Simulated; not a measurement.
# Two runs on C

System: C (Pm, 4 atoms in the cell).
Method of run 1: DFT PBE+D3(BJ), scalar-relativistic, plane waves, PAW, no spin polarisation.

The structure derives from a Materials Project entry. Text and figures count atoms from 1; the logs count them from 0 in places.

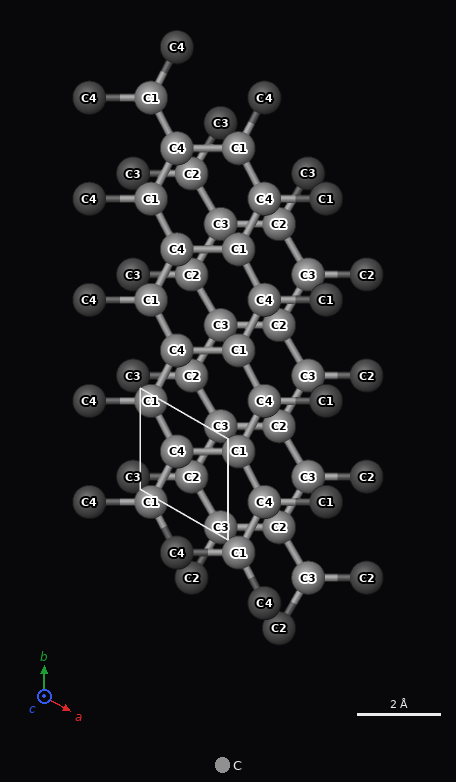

Figure 1. The structure as given in the input (ball-and-stick view of the cell of the calculation, repeated 2 × 4 × 1, along the c axis; neighbours outside the cell are drawn fainter; atoms are numbered from 1 in the order of the input). Near neighbours in the crystal (not all of them lie inside the picture): C has 3 C at 1.38 to 1.50 Å.

## Input file, run 1
```yaml
crystal:
  lattice:
    - [1.2327689981, -2.1341461166, 0.0]
    - [1.2327689981, 2.1341461166, 0.0]
    - [0.0, 0.0, 6.7989836842]
  atoms:
    - { symbol: C, position: [0.1207817725, 0.9354295212, 0.75] }
    - { symbol: C, position: [0.5833101797, 0.4166898203, 0.25] }
    - { symbol: C, position: [0.9166898203, 0.0833101797, 0.25] }
    - { symbol: C, position: [0.4166898203, 0.5833101797, 0.75] }
basis:
  ecutwfc: 420
kpoints:
  mp_grid: { grid: [22, 22, 8] }
hamiltonian:
  xc: pbe
  dispersion: d3bj
scf:
  occupations: { method: gaussian, width: 0.15 }
output:
  forces: true
  stress: true
  eigenvalues: true
```

Launched with:
```bash
dft run input.yaml --threads 1 --pin off --max-ram 2560MiB --backend cpu --events-out ev --progress --plain --runs-dir out
```

Hardware: 1 thread of AMD EPYC (Zen 5), 32 GiB of memory available, shared host.

## Output, shortened to warnings, some set-up lines, iterations and results (run 1)
```
Basis set: ecut = 420 eV, 665 PW (Γ), exchange–correlation on 36×36×96 points (8 copies of the dense FFT grid, shifted against one another)
Symmetry: 2 space group operations
k-points: 1220 of 3872 (time reversal used)
Initial density: superposition of atomic densities (neutral atoms: chi_scale 0, normalization atom), corrected by the library's trained network
[...]
SCF iter   1: F=—  HF=-1004.173130 eV  |F-HF|=—  |Δ(HF+E_count)|=         —  Δρ=2.58e-3  dr2=2.09e-3  ethr=1.77e-3  ⟨swp⟩=5.3  Hψ=80191  notcnv=0
SCF iter   2: F=—  HF=-1004.173746 eV  |F-HF|=—  |Δ(HF+E_count)|=   6.16e-4  Δρ=1.53e-3  dr2=9.09e-4  ethr=1.30e-5  ⟨swp⟩=2.0  Hψ=30868  notcnv=0
SCF iter   3: F=—  HF=-1004.173786 eV  |F-HF|=—  |Δ(HF+E_count)|=   3.96e-5  Δρ=2.81e-4  dr2=1.71e-5  ethr=5.68e-6  ⟨swp⟩=2.0  Hψ=23631  notcnv=0
SCF iter   4: F=—  HF=-1004.173814 eV  |F-HF|=—  |Δ(HF+E_count)|=   2.79e-5  Δρ=1.01e-4  dr2=3.88e-6  ethr=1.07e-7  ⟨swp⟩=2.0  Hψ=24110  notcnv=0
SCF iter   5: F=—  HF=-1004.173813 eV  |F-HF|=—  |Δ(HF+E_count)|=   5.74e-7  Δρ=4.78e-5  dr2=7.07e-7  ethr=2.42e-8  ⟨swp⟩=2.0  Hψ=23884  notcnv=0
SCF iter   6: F=-1004.173813 eV  HF=-1004.173813 eV  |F-HF|=1.49e-10  |Δ(HF+E_count)|=   1.45e-7  Δρ=5.91e-6  dr2=1.39e-8  ethr=6.25e-10  ⟨swp⟩=3.9  Hψ=63361  notcnv=0
SCF 1 converged in 6 iterations: F = -1004.173813 eV  dr2 = 1.39e-8
SCF converged after 6 iterations
Free energy (F): -1004.173813 eV
Harris-Foulkes:  -1004.173813 eV  (|F-HF|=1.49e-10)
Internal energy: -1004.173212 eV  (E = F + TS)
E sigma→0 (E₀):  -1004.173513 eV
Entropy (-TS):   -0.000601 eV (-0.150 meV/atom)
Fermi energy:    6.853588 eV
--- Per-component energies (eV) ---
  E_band       = -36.705171
  E_kinetic    = 364.084598
  E_local      = -626.061110  (includes V_loc(G=0)·N_el)
  E_nonlocal   = 109.398053
  E_hartree    = 190.512584
  E_xc         = -192.119979
  E_vxc        = -237.879096  (∫ρ·V_xc dr)
  E_paw        = -397.424292  (= ΣΔE_a)
  E_vpaw       = -27.271432  (= ΣTr[D̂ρ^β])
  E_aug_tail   = 0.000034  (compensation charges beyond the density's cutoff)
  E_ewald      = -451.947258
  E_disp       = -0.615843  (pairwise vdW)
  E_smearing   = -0.000601  (= −TS)
  E_closure    = -0.000000  (closes the sum)
  Σ components = -1004.173813   (vs F -1004.173813, Δ=0.00e0)
--- Forces (eV/Å), atoms counted from 1 ---
  atom   1  C     -3.38016250     1.90998870     0.00000000
  atom   2  C      0.02553013     0.00206099     0.00000000
  atom   3  C     -0.02189231    -0.00102951    -0.00000000
  atom   4  C      3.37652038    -1.91101775    -0.00000000
  max |Σ_I F_I| component: 4.30e-6 eV/Å
--- Stress (GPa, compression-positive) ---
        0.122740       3.255184       0.000000
        3.255177       3.790770       0.000000
        0.000000       0.000000       0.020846
  P = ⅓ Tr σ = 1.3115 GPa (13.115 kbar)
```

The input of run 2 differs as follows (lines with − go, lines with + come):
```diff
+  max_iter: 80
+magnetization:
+  spin_polarized: true
+  initial_magnetization: 7
```

What does this change do to the results?

The energy is the same within 0.01 meV per atom. With spin allowed, the absolute moment of the cell comes to 0.00 μB. The SCF takes 16 iterations against 6. On the same kind of shared host run 2 took about 2.9 times as long. The two runs start from different initial densities, which also moves the count.

## Output, shortened to warnings, some set-up lines, iterations and results (run 2)
```
WARN: the starting moments were not kept: the SCF closed with an absolute magnetisation of 8.3e-6 μB, where they sum to 7 μB in size (4 sites). That is at most 0.1 of that sum. Measured as dr2_m measures the in/out step, that magnetisation stands 1.8e-11 eV from none, at or under the dr2_threshold of 1.0e-7 eV: it is no larger than a step whose dr2_m would equal this threshold. The system may …
Basis set: ecut = 420 eV, 665 PW (Γ), exchange–correlation on 36×36×96 points (8 copies of the dense FFT grid, shifted against one another)
Symmetry: 2 space group operations
k-points: 1220 of 3872 (time reversal used)
Initial density: superposition of atomic densities (chi_scale 0.1, normalization cell)
[...]
SCF iter   1: F=—  HF=-973.207744 eV  |F-HF|=—  |Δ(HF+E_count)|=         —  Δρ=6.93e-2 (↑6.93e-2 ↓6.80e-2)  dr2=3.71e0  dr2_m=7.26e-1  M=7.000 μB ∫|m|=7.000 μB  β_m=1.00  …
SCF iter   2: F=—  HF=-1000.819861 eV  |F-HF|=—  |Δ(HF+E_count)|=         —  Δρ=1.52e-1 (↑1.16e-1 ↓1.52e-1)  dr2=3.60e0  dr2_m=5.02e0  M=0.579 μB ∫|m|=0.700 μB  β_m=0.30  …
SCF iter   3: F=—  HF=-1001.921525 eV  |F-HF|=—  |Δ(HF+E_count)|=    1.10e0  Δρ=1.07e-1 (↑9.07e-2 ↓1.07e-1)  dr2=1.17e0  dr2_m=2.88e0  M=0.291 μB ∫|m|=0.414 μB  β_m=0.30  …
SCF iter   4: F=—  HF=-1002.740122 eV  |F-HF|=—  |Δ(HF+E_count)|=   8.19e-1  Δρ=7.09e-2 (↑7.09e-2 ↓6.68e-2)  dr2=3.67e-2  dr2_m=1.54e0  M=0.152 μB ∫|m|=0.271 μB  β_m=0.30  …
SCF iter   5: F=—  HF=-1003.419203 eV  |F-HF|=—  |Δ(HF+E_count)|=   6.79e-1  Δρ=5.19e-2 (↑5.19e-2 ↓4.89e-2)  dr2=1.20e-2  dr2_m=8.24e-1  M=0.074 μB ∫|m|=0.180 μB  β_m=0.30  …
[... 7 lines ...]
SCF iter  13: F=—  HF=-1004.173813 eV  |F-HF|=—  |Δ(HF+E_count)|=   1.53e-6  Δρ=1.34e-5 (↑1.32e-5 ↓1.34e-5)  dr2=2.08e-7  dr2_m=3.42e-9  M=-0.000 μB ∫|m|=0.000 μB  β_m=0.56  …
SCF iter  14: F=—  HF=-1004.173813 eV  |F-HF|=—  |Δ(HF+E_count)|=   4.90e-8  Δρ=2.92e-6 (↑2.92e-6 ↓2.76e-6)  dr2=5.05e-10  dr2_m=2.50e-9  M=-0.000 μB ∫|m|=0.000 μB  β_m=0.74  …
SCF iter  15: F=—  HF=-1004.173813 eV  |F-HF|=—  |Δ(HF+E_count)|=   4.70e-9  Δρ=5.98e-7 (↑5.98e-7 ↓4.85e-7)  dr2=4.32e-11  dr2_m=8.64e-11  M=-0.000 μB ∫|m|=0.000 μB  β_m=0.83 …
SCF iter  16: F=-1004.173813 eV  HF=-1004.173813 eV  |F-HF|=7.51e-11  |Δ(HF+E_count)|=  1.65e-10  Δρ=4.56e-7 (↑1.65e-7 ↓4.56e-7)  dr2=1.12e-10  dr2_m=9.02e-12  M=-0.000 μB …
SCF 1 converged in 16 iterations: F = -1004.173813 eV  dr2 = 1.12e-10
WARN: the starting moments were not kept: the SCF closed with an absolute magnetisation of 8.3e-6 μB, where they sum to 7 μB in size (4 sites). That is at most 0.1 of that sum. Measured as dr2_m measures the in/out step, that magnetisation stands 1.8e-11 eV from none, at or under the dr2_threshold …
SCF converged after 16 iterations
Magnetization: -0.0000 μB (8.0000 up, 8.0000 down)
Absolute magnetization: 0.0000 μB (∫|ρ↑−ρ↓|, with the PAW one-centre terms)
Spin contamination: 0.0000 ħ² per cell (⟨S²⟩ above its minimum at these occupations)
Per-site moments (μB) at R_I (Å): [(1.4200286209079816e-6, 0.5711970418228276), (-5.889282043332717e-7, 0.5869717139054949), (6.850763362116362e-7, 0.5869717139054949), (-1.256554065884425e-6, 0.5711970418228276)]
Free energy (F): -1004.173813 eV
Harris-Foulkes:  -1004.173813 eV  (|F-HF|=7.51e-11)
Internal energy: -1004.173212 eV  (E = F + TS)
E sigma→0 (E₀):  -1004.173513 eV
Entropy (-TS):   -0.000601 eV (-0.150 meV/atom)
Fermi energy:    6.853573 eV
--- Per-component energies (eV) ---
  E_band       = -36.704078
  E_kinetic    = 364.084265
  E_local      = -626.060361  (includes V_loc(G=0)·N_el)
  E_nonlocal   = 109.397872
  E_hartree    = 190.512250
  E_xc         = -192.119933
  E_vxc        = -237.879041  (∫ρ·V_xc dr)
[...]
```

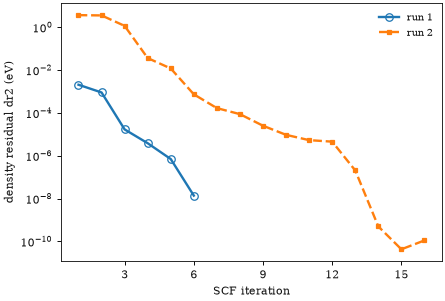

Figure 2. Convergence of the two runs: density residual dr2 against the SCF iteration. Run 1 takes 6 iterations in all, and run 2 takes 16.

## The two runs side by side

```tsv
quantity	run 1	run 2
outcome	converged	converged
free energy per atom (eV)	−251.0435	−251.0435
gap on the mesh (eV)	0.00	0.00
pressure (GPa)	1.31	1.31
largest force (eV/Å)	3.882	3.882
SCF iterations	6	16
irreducible k-points	1220	1220
plane waves at Γ	665	665
net moment of the cell (μB)	–	0.00
absolute moment of the cell (μB)	–	0.00
wall time (shared host)	24 s	70 s
```

For run 2: This input holds a deliberate fault: a spin that needn't suit the system (`magnetization`). It hardly changed the energy here: the run converged to that of the sound run within 1 meV per atom. Warnings: starting moments were lost or changed.
